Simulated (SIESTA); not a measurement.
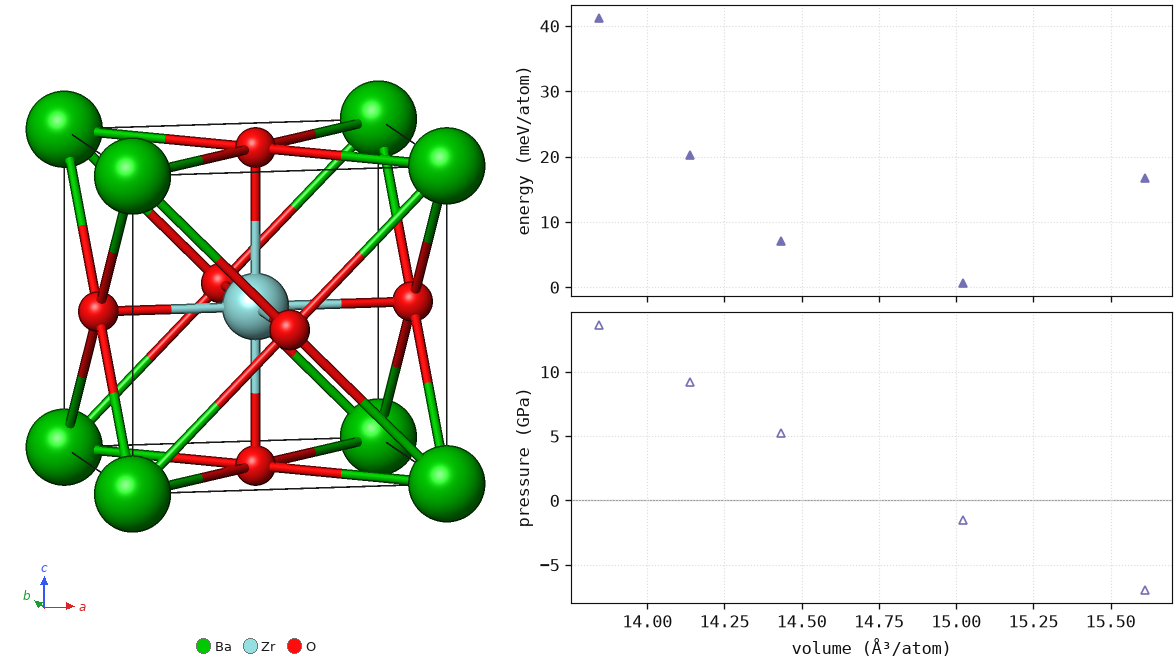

The picture above shows the energy and pressure against volume for BaZrO₃, space group Pm-3m (No. 221). The conventional cell is drawn beside the plot.

Structure:
```yaml
crystal:
  lattice:
    - [4.19134, 0.00000, 0.00000]
    - [0.00000, 4.19134, 0.00000]
    - [0.00000, 0.00000, 4.19134]
  atoms:
    - { symbol: Ba, position: [0.00000, 0.00000, 0.00000] }
    - { symbol: Zr, position: [0.50000, 0.50000, 0.50000] }
    - { symbol: O, position: [0.50000, 0.50000, 0.00000] }
    - { symbol: O, position: [0.50000, 0.00000, 0.50000] }
    - { symbol: O, position: [0.00000, 0.50000, 0.50000] }
```

Method: DFT in numerical atomic orbitals with pseudopotentials, no spin polarisation; energies at scaled volumes of the given cell, shape and fractions fixed, counted from the fit's minimum, third-order Birch-Murnaghan fit (SIESTA 5.4.2). Level: PBEsol.

- k mesh: 6×6×6
- occupations: Fermi–Dirac
- smearing width: 0.05 eV
- potentials: PseudoDojo 0.4 standard, converted to PSML, two zetas on semicore shells
- program settings: basis DZP, mesh cutoff 800 Ry

The points at volume 14.73 Å³/atom and 15.32 Å³/atom are left out of the plot. What values does the calculation give there?

| volume (Å³/atom) | energy (meV/atom) | pressure (GPa) |
| --- | --- | --- |
| 14.73 | 0.77 | 1.70 |
| 15.32 | 6.21 | −4.43 |

Keep in mind: mulliken charges mean little with such far-reaching orbitals.

The PBEsol equation of state behind this (5 atoms in its input) took 26 min of wall time on one thread of AMD EPYC 7R43 (Zen 3). The host was shared with other jobs, which can slow a run.
